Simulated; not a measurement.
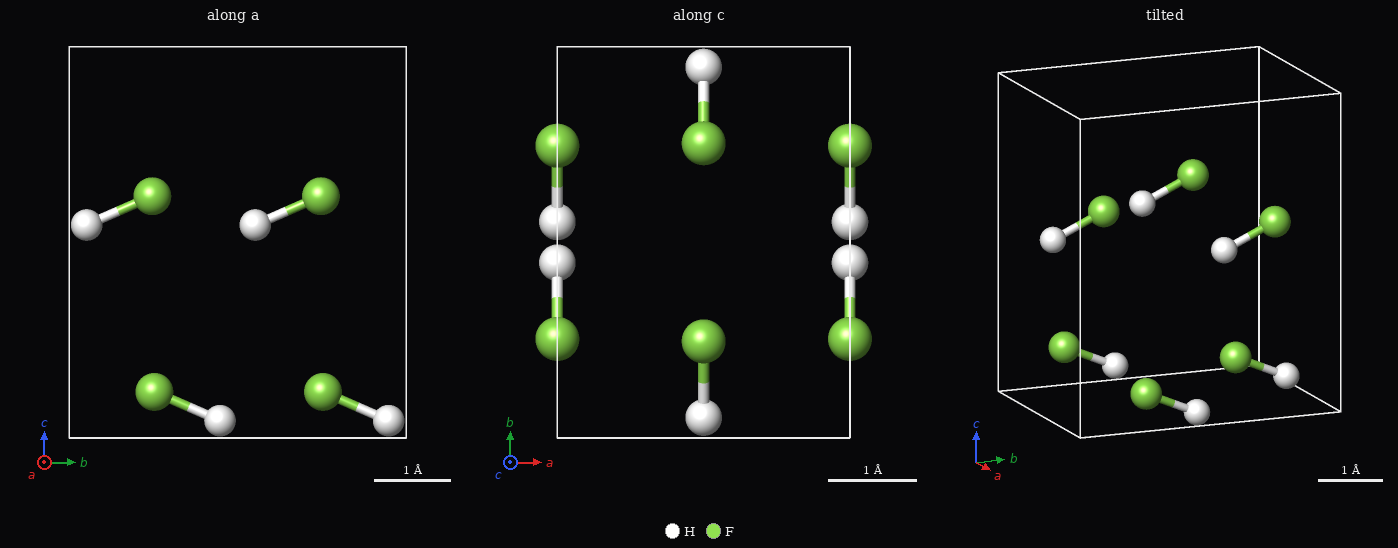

View along the a axis, along the c axis and slightly off an axis, drawn as a ball-and-stick model. Lines trace the edges of the conventional unit cell. Finite groups of bonded atoms are drawn whole.

Bonding distances used: F–H up to 1.18 Å (cut-off distances).

Q: What composition does the cell have?

A: HF. The cell holds 4 H, 4 F, counting shared atoms by their share.

Q: To which lattice type does it belong?

A: Base-centred orthorhombic.

Q: Give the space group.

A: Cmc2_1 (No. 36), with H on 4a and F on 4a.

Q: What is the coordination of H?

A: Each H has one F at about 0.9 Å.

Q: What surrounds each F atom?

A: One H at about 0.9 Å.

Q: Describe the connectivity.

A: The bonds build separate HF groups.

Its origin is a structure listed in the Materials Project. The cell was then strained or its atoms displaced on purpose. The program was used for an electronic-structure calculation on it.

Time and hardware: the LDA single point behind this (4 atoms in its input) needed 5.5 s on one thread (processor not recorded). Launch command: `dft run input.yaml --threads 1 --pin off --max-ram 1331MiB --backend cpu --events-out ev --progress --plain --runs-dir out`. The program was a development build.
